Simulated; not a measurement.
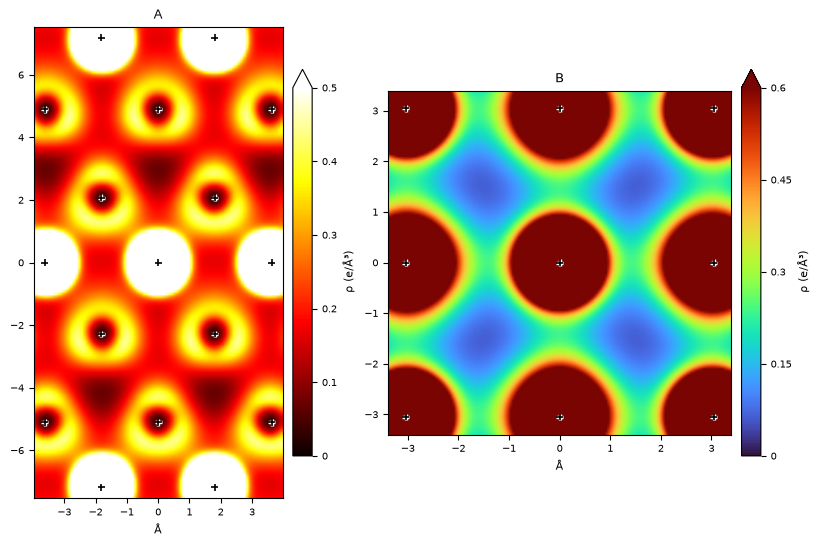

The valence charge density (pseudo) of 2 systems, each on a plane through atoms (crosses mark nuclei in the plane).

All numbers below come from DFT r2SCAN, scalar-relativistic, plane waves, PAW.

System 1: InSb, the (010) plane of the standardised cell. Space group I4/mmm; a structure from a database of computed crystals, not necessarily the ambient phase.

```cif
data_structure
_symmetry_space_group_name_H-M 'P 1'
_symmetry_Int_Tables_number 1
_cell_length_a 6.0805
_cell_length_b 6.0843
_cell_length_c 6.0998
_cell_angle_alpha 90.000
_cell_angle_beta 90.000
_cell_angle_gamma 90.000
_cell_volume 225.67
loop_
_atom_site_label
_atom_site_type_symbol
_atom_site_fract_x
_atom_site_fract_y
_atom_site_fract_z
_atom_site_occupancy
In1 In 0.00000 0.00013 0.50000 1
In2 In 0.50000 0.50013 0.50000 1
In3 In 0.00000 0.49987 0.00000 1
In4 In 0.50000 0.99987 0.00000 1
Sb1 Sb 0.00000 0.50014 0.50000 1
Sb2 Sb 0.50000 0.00014 0.50000 1
Sb3 Sb 0.00000 0.99986 0.00000 1
Sb4 Sb 0.50000 0.49986 0.00000 1
```

System 2: HfSi₂, the (001) plane of the conventional cell. Space group Cmcm; changed on purpose from its base cell (volume × 0.97, shape and atoms relaxed); computed pressure about 4 GPa in this cell.

```
Hf Si
1.0
     3.62563    0.00000    0.00000
     0.00000   14.36615    0.00000
     0.00000    0.00000    3.61769
Hf Si
4 8
Direct
  0.00000 0.10507 0.25000
  0.50000 0.60507 0.25000
  0.00000 0.89493 0.75000
  0.50000 0.39493 0.75000
  0.00000 0.44619 0.25000
  0.50000 0.94619 0.25000
  0.00000 0.55381 0.75000
  0.50000 0.05381 0.75000
  0.00000 0.74982 0.25000
  0.50000 0.24982 0.25000
  0.00000 0.25018 0.75000
  0.50000 0.75018 0.75000
```

Question: Which map belongs to which system?

Answer: Panel A is system 2, HfSi₂: the plane holds Hf and Si. Panel B is system 1, InSb: the plane holds In and Sb. In–Sb (3.04 Å): ρ at the midpoint is about 0.25 e/Å³.

Wall times: r2SCAN fixed-volume relaxation (6 atoms), 5.8 min on 2 threads of Arm Neoverse V1; r2SCAN cell relaxation (4 atoms), 9 min on one thread of Intel Xeon Platinum 8375C (Ice Lake). Launch command of the longer: `dft run input.yaml --threads 1 --pin off --max-ram 2560MiB --backend cpu --events-out ev --progress --plain --runs-dir out`. Each time covers all that its run computed. The hosts were shared with other jobs. The program was a development build.
